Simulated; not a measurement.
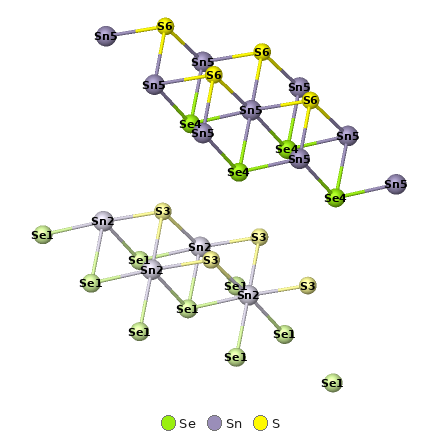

The system is a bilayer of two SnSeS sheets (1T type) (6 atoms in the cell); the picture shows the structure at the first grid point; the lower layer is drawn fainter. 
- The upper layer of a bilayer is slid over the lower one; relaxed at each slide: nothing; the origin of the map has Se4 above S3; the distance between the facing planes is held at 3.72 Å.
- Places are given modulo a cell vector. The map is drawn in real space over the plane of the slide.
- The grid has 6 × 6 points; 10 points were computed and 26 follow by symmetry.
- All energies are given in mJ/m² relative to the lowest grid point.
- At a held distance the lowest stacking need not be the one that binds best once the distance relaxes.
- Computed with DFT PBE+D3(BJ), scalar-relativistic, plane waves, PAW. Settings: cutoff 420 eV, k-mesh 9×9×1, gaussian smearing 0.05 eV, no spin polarisation.

Its coordinates:

```
CELL_PARAMETERS angstrom
3.74522 0.00000 0.00000
-1.87261 3.24346 0.00000
0.00000 0.00000 23.66763
ATOMIC_POSITIONS crystal
Se 0.00000 0.00000 0.19013
Sn 0.33333 0.66667 0.25861
S 0.66667 0.33335 0.32043
Se 0.66667 0.33335 0.47761
Sn 0.00000 0.00001 0.54608
S 0.33333 0.66667 0.60790
```

Range: slide of the upper layer along the first cell vector from 0.000 to 0.833; slide of the upper layer along the second cell vector from 0.000 to 0.833.

> What will the energy surface look like?

The lowest grid point is at (2/6, 4/6) of the cell vectors. There is a further well near (4/6, 2/6) of the cell vectors (5.6 mJ/m² above the lowest at that grid point). The highest grid point, (0/6, 0/6) of the cell vectors, lies 36.4 mJ/m² above the lowest. On the interpolated surface the easiest way out of the lowest well to the well at (4/6, 2/6) of the cell vectors passes a barrier of about 6.7 mJ/m². Facing atoms of the upper layer at the lowest point: Se above Se of a deeper plane, the Sn behind them above Sn; at the highest: Se above S, the Sn behind them above Se.

```csv
"second ↓, first →",0/6,1/6,2/6,3/6,4/6,5/6
5/6,28.5,16.0,4.2,4.2,16.0,28.5
4/6,13.3,4.2,0.0,4.2,13.3,18.1
3/6,6.0,4.2,4.2,6.0,8.1,8.1
2/6,13.3,16.0,13.3,8.1,5.6,8.1
1/6,28.5,28.5,18.1,8.1,8.1,18.1
0/6,36.4,28.5,13.3,6.0,13.3,28.5
```

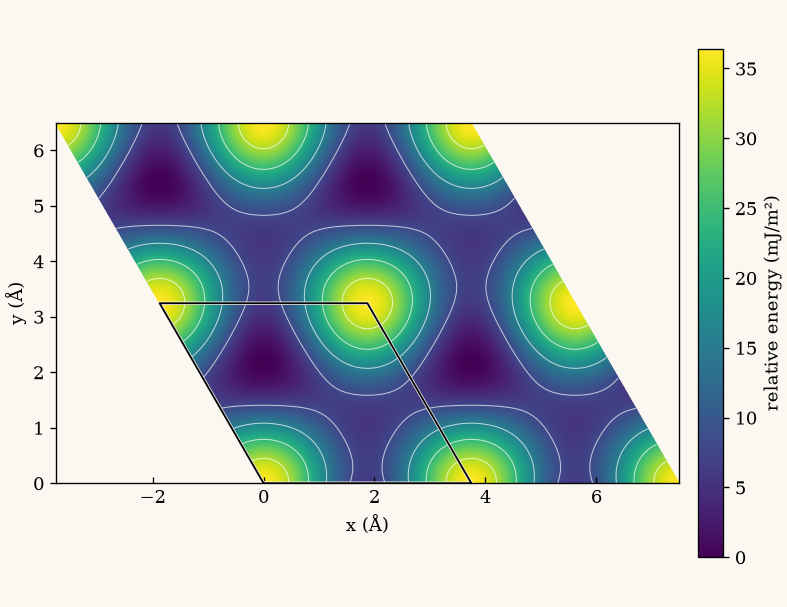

The picture shows a smooth colour map with a few white contour lines, the outline of one cell of the 2 × 2 shown. Between grid points the surface is interpolated.

Time for the 10 points that were run: 3.1 min on 4 threads of Arm Neoverse N1 (shared host).
